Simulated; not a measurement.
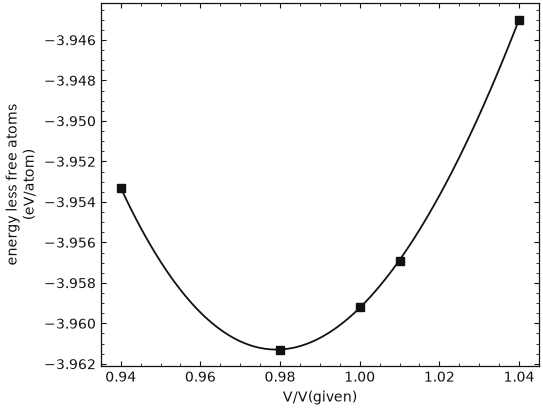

The picture above shows the energy less free atoms against V/V(given) for YIn₃, space group Pm-3m (No. 221).

Structure:
```yaml
crystal:
  lattice:
    - [4.60000, 0.00000, 0.00000]
    - [0.00000, 4.60000, 0.00000]
    - [0.00000, 0.00000, 4.60000]
  atoms:
    - { symbol: Y, position: [0.00000, 0.00000, 0.00000] }
    - { symbol: In, position: [0.00000, 0.50000, 0.50000] }
    - { symbol: In, position: [0.50000, 0.00000, 0.50000] }
    - { symbol: In, position: [0.50000, 0.50000, 0.00000] }
```

Computed with an electronic-structure code: periodic Kohn-Sham DFT of a crystal at fixed atoms, scaled to the stated factor times the given cell; pressure positive in compression, energy less spherical unpolarised free atoms. Level: PBEsol.

| setting | value |
| --- | --- |
| method | all-electron LAPW |
| relativity | scalar |
| k mesh | 8×8×8 |
| occupations | Fermi–Dirac |
| smearing width | 0.08 eV |
| basis error target | 1 (meV/atom) |
| nucleus | Gaussian |

V(given) is 24.33 Å³/atom.

From this curve and the settings, what does the calculation give for the pressure at the same points?

The pressure falls from 2.826 GPa at V/V(given) 0.94 to −3.320 GPa at 1.04, and changes sign near 0.98.

```json
{"V/V(given)": "0.94", "pressure (GPa)": "2.826"}
{"V/V(given)": "0.98", "pressure (GPa)": "-0.062"}
{"V/V(given)": "1.00", "pressure (GPa)": "-1.276"}
{"V/V(given)": "1.01", "pressure (GPa)": "-1.832"}
{"V/V(given)": "1.04", "pressure (GPa)": "-3.320"}
```

Run times: 5 timed runs behind this (inputs of 4 atoms) took 42 to 65 s of wall time each (median 43 s), on one thread of Arm Neoverse V2. Launch command: `dft run input.yaml --threads 1 --pin off --max-ram 4096MiB --backend cpu --events-out ev --progress --plain --runs-dir out`. The hosts were shared with other jobs. The program was a development build.
